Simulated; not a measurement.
# Cu (P6_3/mmc): convergence with wavefunction cutoff

Aim: find how far wavefunction cutoff must go before the results for Cu settle, at PBE. This setting moves, with any that are tied to it; all else stays.

All numbers are computed with an electronic-structure code; they aren't measurements. Logs are shortened: lines on timing, memory, paths and dates and some standing lists are left out, and cuts for length are marked.

### 1 The crystal as given

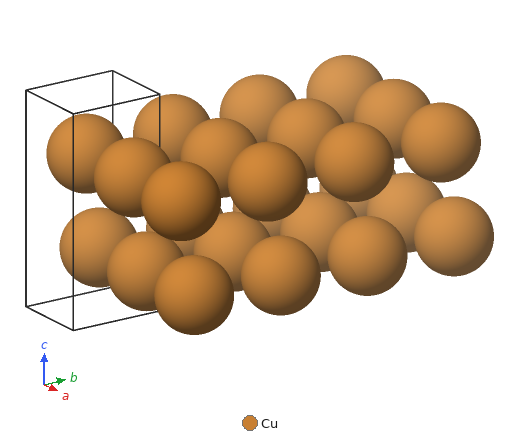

The structure, seen slightly off an axis (copper orange).

This isn't the form of Cu at room conditions, which is fcc.

### 2 With wavefunction cutoff 400 eV

input.yaml

```yaml
crystal:
  lattice:
    - [2.5340966698, 0.0, 0.0]
    - [-1.2670483349, 2.1945920917, 0.0]
    - [0.0, 0.0, 4.112571]
  atoms:
    - { symbol: Cu, position: [0.6666666667, 0.3333333333, 0.75] }
    - { symbol: Cu, position: [0.3333333333, 0.6666666667, 0.25] }
hamiltonian:
  xc: pbe
  pseudopotentials: { kind: nc }
kpoints:
  mp_grid: { grid: [10, 10, 6] }
scf:
  occupations: { method: fermi_dirac, width: 0.1 }
output:
  forces: true
  stress: true
  eigenvalues: true
basis:
  ecutwfc: "400 eV"
```

Potentials or basis: NC.

Started as:

```
$ dft run input.yaml --threads 2 --pin off --max-ram 5632MiB --backend cpu --events-out ev --progress --plain --runs-dir out
```

Wall time 0.77 s (2 threads of Intel Xeon Platinum 8259CL at 2.50GHz (Skylake/Cascade Lake), shared host); peak memory 0.27 GiB.

Results:

```
Free energy            : -9930.0815 eV
Pressure               : -173.2 GPa
Band gap on the k mesh : none (metal or under the smearing width)
```

### 3 With wavefunction cutoff 500 eV

Changes to input.yaml since step 2:

```diff
@@ -20,2 +20,2 @@
 basis:
-  ecutwfc: "400 eV"
+  ecutwfc: "500 eV"
```

Potentials or basis: NC.

Started as:

```
$ dft run input.yaml --threads 2 --pin off --max-ram 5632MiB --backend cpu --events-out ev --progress --plain --runs-dir out
```

Run time: 0.93 s. Hardware: 2 threads of Intel Xeon Platinum 8259CL at 2.50GHz (Skylake/Cascade Lake), shared host; peak memory 0.29 GiB.

Results:

| Item | Value |
| --- | --- |
| Free energy | -10144.5256 eV |
| Pressure | 57.3 GPa |
| Band gap on the k mesh | none (metal or under the smearing width) |

### 4 With wavefunction cutoff 600 eV

Changes to input.yaml since step 3:

```diff
@@ -20,2 +20,2 @@
 basis:
-  ecutwfc: "500 eV"
+  ecutwfc: "600 eV"
```

Started as:

```
$ dft run input.yaml --threads 2 --pin off --max-ram 5632MiB --backend cpu --events-out ev --progress --plain --runs-dir out
```

It took 1.1 s on 2 threads of Intel Xeon Platinum 8259CL at 2.50GHz (Skylake/Cascade Lake), shared host; peak memory 0.3 GiB.

What came out:

```yaml
Free_energy: -10252.5720 eV
Pressure: -29.1 GPa
Band_gap_on_the_k_mesh: none (metal or under the smearing width)
```

### 5 With wavefunction cutoff 700 eV

Changes to input.yaml since step 4:

```diff
@@ -20,2 +20,2 @@
 basis:
-  ecutwfc: "600 eV"
+  ecutwfc: "700 eV"
```

Started as:

```
$ dft run input.yaml --threads 2 --pin off --max-ram 5632MiB --backend cpu --events-out ev --progress --plain --runs-dir out
```

Wall time 1.4 s (2 threads of Intel Xeon Platinum 8259CL at 2.50GHz (Skylake/Cascade Lake), shared host); peak memory 0.31 GiB.

Results:

* Free energy: -10300.4874 eV
* Pressure: 12.5 GPa
* Band gap on the k mesh: none (metal or under the smearing width)

### 6 With wavefunction cutoff 850 eV

Changes to input.yaml since step 5:

```diff
@@ -20,2 +20,2 @@
 basis:
-  ecutwfc: "700 eV"
+  ecutwfc: "850 eV"
```

Potentials or basis: NC.

Started as:

```
$ dft run input.yaml --threads 2 --pin off --max-ram 5632MiB --backend cpu --events-out ev --progress --plain --runs-dir out
```

It took 1.7 s on 2 threads of Intel Xeon Platinum 8259CL at 2.50GHz (Skylake/Cascade Lake), shared host; peak memory 0.33 GiB.

It converged, with:

```
Free energy            : -10323.3391 eV
Pressure               : 4.2 GPa
Band gap on the k mesh : none (metal or under the smearing width)
```

### 7 With wavefunction cutoff 1000 eV

Changes to input.yaml since step 6:

```diff
@@ -20,2 +20,2 @@
 basis:
-  ecutwfc: "850 eV"
+  ecutwfc: "1000 eV"
```

Started as:

```
$ dft run input.yaml --threads 2 --pin off --max-ram 5632MiB --backend cpu --events-out ev --progress --plain --runs-dir out
```

Wall time 2.3 s (2 threads of Intel Xeon Platinum 8259CL at 2.50GHz (Skylake/Cascade Lake), shared host); peak memory 0.35 GiB.

Results (log left out):

```yaml
Free_energy: -10326.9144 eV
Pressure: 7.3 GPa
Band_gap_on_the_k_mesh: none (metal or under the smearing width)
```

### 8 With wavefunction cutoff 1200 eV

Changes to input.yaml since step 7:

```diff
@@ -20,2 +20,2 @@
 basis:
-  ecutwfc: "1000 eV"
+  ecutwfc: "1200 eV"
```

Started as:

```
$ dft run input.yaml --threads 2 --pin off --max-ram 5632MiB --backend cpu --events-out ev --progress --plain --runs-dir out
```

Run time: 3 s. Hardware: 2 threads of Intel Xeon Platinum 8259CL at 2.50GHz (Skylake/Cascade Lake), shared host; peak memory 0.38 GiB.

It converged, with:

```yaml
Free_energy: -10327.2458 eV
Pressure: 7.4 GPa
Band_gap_on_the_k_mesh: none (metal or under the smearing width)
```

### 9 With wavefunction cutoff 1400 eV

Changes to input.yaml since step 8:

```diff
@@ -20,2 +20,2 @@
 basis:
-  ecutwfc: "1200 eV"
+  ecutwfc: "1400 eV"
```

Potentials or basis: NC.

Started as:

```
$ dft run input.yaml --threads 2 --pin off --max-ram 5632MiB --backend cpu --events-out ev --progress --plain --runs-dir out
```

It took 3.9 s on 2 threads of Intel Xeon Platinum 8259CL at 2.50GHz (Skylake/Cascade Lake), shared host; peak memory 0.41 GiB.

The run converged. Its results:

```yaml
Free_energy: -10327.2478 eV
Pressure: 7.4 GPa
Band_gap_on_the_k_mesh: none (metal or under the smearing width)
```

### 10 With wavefunction cutoff 1700 eV

Changes to input.yaml since step 9:

```diff
@@ -20,2 +20,2 @@
 basis:
-  ecutwfc: "1400 eV"
+  ecutwfc: "1700 eV"
```

Potentials or basis: NC.

Started as:

```
$ dft run input.yaml --threads 2 --pin off --max-ram 5632MiB --backend cpu --events-out ev --progress --plain --runs-dir out
```

The log of the run:

```text
Warning: RAYON_NUM_THREADS=2 ignored (pool sized by the plan → 2); use --threads N
Engine: dft, x86_64-unknown-linux-gnu
Pseudopotentials: kind: nc
Pseudopotential: Cu, nc, valence charge 19, recommended cutoff 1251.723767 eV (normal), Cu.nc.paw
Functional definition: PBE
  parameter kappa = 0.804
  parameter beta = 0.06672455060314922
  exchange = pbe_x(kappa = kappa, mu = beta*pi^2/3)
  correlation = pbe_c(beta = beta)
Crystal: 2 atoms, lattice volume = 22.871 Å³
Basis set: ecut = 1700 eV, 3669 PW (Γ), exchange–correlation on 72×72×120 points (8 copies of the dense FFT grid, shifted against one another)
Bands: 23, of which v1, the nominal top of the filled ones, is band 19 counted from 1 (18 counted from 0)
Symmetry: 24 space group operations
Space group: P63/mmc (ITA 194), of the structure as read, at distance tolerance 2.8e-5 Å
k-points: 56 of 600
Non-local potential: Cu, projectors of the file, l = 0: 2, l = 1: 2, l = 2: 2, l = 3: 1
Initial density: superposition of atomic densities (chi_scale 0.1, normalization cell)
Initial wavefunctions: pseudopotential atomic-orbital guess
Functional: x = pbe(κ = 0.804, μ = 0.2195149727645171), c = pbe(β = 0.06672455060314922)
SCF iter   1: F=—  HF=-10328.879124 eV  |F-HF|=—  |Δ(HF+E_count)|=         —  Δρ=2.12e-1  dr2=6.95e0  ethr=3.10e-3  ⟨swp⟩=4.7  Hψ=4848  notcnv=0
preconditioner: auto → none  [metal: Δε(μ)=0.065 eV  Ē_g=10.237 eV  σ=0.100 eV  W_gap=0.16  n_scr=8 (ndim 8)  ℏωp=36.4 eV  f_vac=0.000  D(μ)=1.15/eV (n_scr^D=8)  sad-step TF]
SCF iter   2: F=—  HF=-10327.289926 eV  |F-HF|=—  |Δ(HF+E_count)|=    1.59e0  Δρ=5.79e-2  dr2=1.89e-1  ethr=3.10e-3  ⟨swp⟩=3.6  Hψ=3301  notcnv=0
SCF iter   3: F=—  HF=-10327.253885 eV  |F-HF|=—  |Δ(HF+E_count)|=   3.60e-2  Δρ=2.15e-2  dr2=3.77e-2  ethr=4.97e-4  ⟨swp⟩=2.8  Hψ=2642  notcnv=0
SCF iter   4: F=—  HF=-10327.248784 eV  |F-HF|=—  |Δ(HF+E_count)|=   5.10e-3  Δρ=2.44e-3  dr2=1.75e-4  ethr=9.93e-5  ⟨swp⟩=1.9  Hψ=2161  notcnv=0
SCF iter   5: F=—  HF=-10327.248806 eV  |F-HF|=—  |Δ(HF+E_count)|=   2.25e-5  Δρ=1.78e-4  dr2=4.62e-6  ethr=4.60e-7  ⟨swp⟩=1.9  Hψ=2097  notcnv=0
SCF iter   6: F=—  HF=-10327.248631 eV  |F-HF|=—  |Δ(HF+E_count)|=   1.76e-4  Δρ=9.84e-6  dr2=4.68e-9  ethr=2.63e-10  ⟨swp⟩=4.1  Hψ=6667  notcnv=0
SCF iter   7: F=-10327.248631 eV  HF=-10327.248631 eV  |F-HF|=2.15e-10  |Δ(HF+E_count)|=   4.17e-9  Δρ=1.35e-6  dr2=2.46e-10  ethr=1.23e-11  ⟨swp⟩=2.0  Hψ=4087  notcnv=0
SCF 1 converged in 7 iterations: F = -10327.248631 eV  dr2 = 2.46e-10
SCF converged after 7 iterations
Free energy (F): -10327.248631 eV
Harris-Foulkes:  -10327.248631 eV  (|F-HF|=2.15e-10)
Internal energy: -10327.219528 eV  (E = F + TS)
E sigma→0 (E₀):  -10327.234079 eV
Entropy (-TS):   -0.029103 eV (-14.551 meV/atom)
Fermi energy:    18.009798 eV
--- Per-component energies (eV) ---
  E_band       = -672.414001
  E_kinetic    = 4744.681727
  E_local      = -8342.572925  (includes V_loc(G=0)·N_el)
  E_nonlocal   = -1829.141584
  E_hartree    = 3034.485394
  E_xc         = -1270.834849
  E_vxc        = -1314.353668  (∫ρ·V_xc dr)
  E_ewald      = -6663.837290
  E_smearing   = -0.029103  (= −TS)
  E_closure    = -0.000000  (closes the sum)
  Σ components = -10327.248631   (vs F -10327.248631, Δ=0.00e0)
--- Forces (eV/Å), atoms counted from 1 ---
  atom   1  Cu    -0.00000000    -0.00000000     0.00000000
  atom   2  Cu    -0.00000000     0.00000000    -0.00000000
  max |Σ_I F_I| component: 4.63e-18 eV/Å
--- Stress (GPa, compression-positive) ---
        7.206278       0.000000       0.000000
       -0.000000       7.206278      -0.000000
       -0.000000      -0.000000       7.819147
  P = ⅓ Tr σ = 7.4106 GPa (74.106 kbar)
--- Band table (eV; the first three rows and the last of 56) ---
  k-point 0: bands = ["-94.5844", "-94.5676", "-52.0185", "-51.9125", "-51.9125", "-51.8943", "-51.8936", "-51.8936", "8.4059", "12.8024", "14.9898", "15.0346", "15.0346", "15.2617", "15.2617", "15.5421", "15.5421", "16.3535", "16.3535", "16.9752", "22.0724", "39.5874", "40.1212"]
  k-point 1: bands = ["-94.5833", "-94.5687", "-52.0102", "-51.9113", "-51.9113", "-51.9026", "-51.8948", "-51.8948", "8.6668", "12.6331", "14.9370", "14.9882", "14.9882", "15.2090", "15.2090", "15.6597", "15.6597", "16.0093", "16.3388", "16.3388", "23.7103", "39.4967", "39.7745"]
  k-point 2: bands = ["-94.5802", "-94.5718", "-51.9876", "-51.9255", "-51.9078", "-51.9078", "-51.8983", "-51.8983", "9.4272", "11.8735", "14.8101", "14.9482", "14.9482", "14.9614", "15.0915", "15.0915", "15.8932", "15.8932", "16.2699", "16.2699", "27.0039", "35.2111", "39.8353"]
  k-point 55: bands = ["-94.5643", "-94.5643", "-51.9944", "-51.9944", "-51.9627", "-51.9627", "-51.9187", "-51.9187", "13.8303", "13.8303", "14.2898", "14.2898", "14.6904", "14.6904", "15.5617", "15.5617", "16.3996", "16.3996", "21.1637", "21.1637", "24.4466", "24.4466", "25.6386"]
```

Run time: 4.9 s. Hardware: 2 threads of Intel Xeon Platinum 8259CL at 2.50GHz (Skylake/Cascade Lake), shared host; peak memory 0.46 GiB.

Results:

| Item | Value |
| --- | --- |
| Free energy | -10327.2486 eV |
| Pressure | 7.4 GPa |
| Band gap on the k mesh | none (metal or under the smearing width) |

### 11 Summary

```tsv
wavefunction cutoff	energy less the tightest run, at zero smearing (meV/atom)	pressure (GPa)	SCF cycles	CPU time (s)	peak memory (GiB)
400 eV	198581.46	-173.19	7	1.4	0.27
500 eV	91360.79	57.33	7	1.7	0.29
600 eV	37337.27	-29.15	7	2	0.3
700 eV	13380.43	12.55	7	2.5	0.31
850 eV	1954.64	4.18	7	3.1	0.33
1000 eV	167.11	7.30	7	4.4	0.35
1200 eV	1.42	7.41	7	5.7	0.38
1400 eV	0.41	7.41	7	7.5	0.41
1700 eV	0.00	7.41	7	9.4	0.46
```

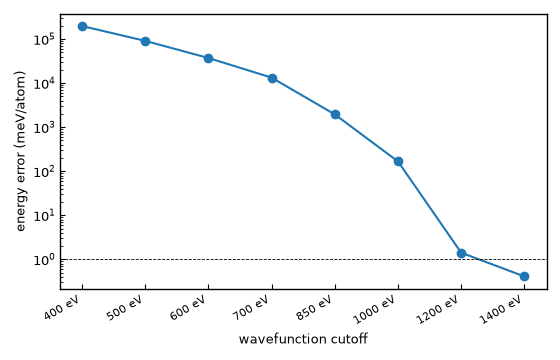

Size of the energy error against the tightest run, which is left out; errors under 0.01 meV/atom are drawn at 0.01, and the dashed line marks 1 meV/atom.

Against the tightest run, the energy stays within 1 meV/atom from 1400 eV on; the pressure stays within 0.1 GPa from 1200 eV on. The tightest run that finished is the yardstick and may itself not be fully converged.
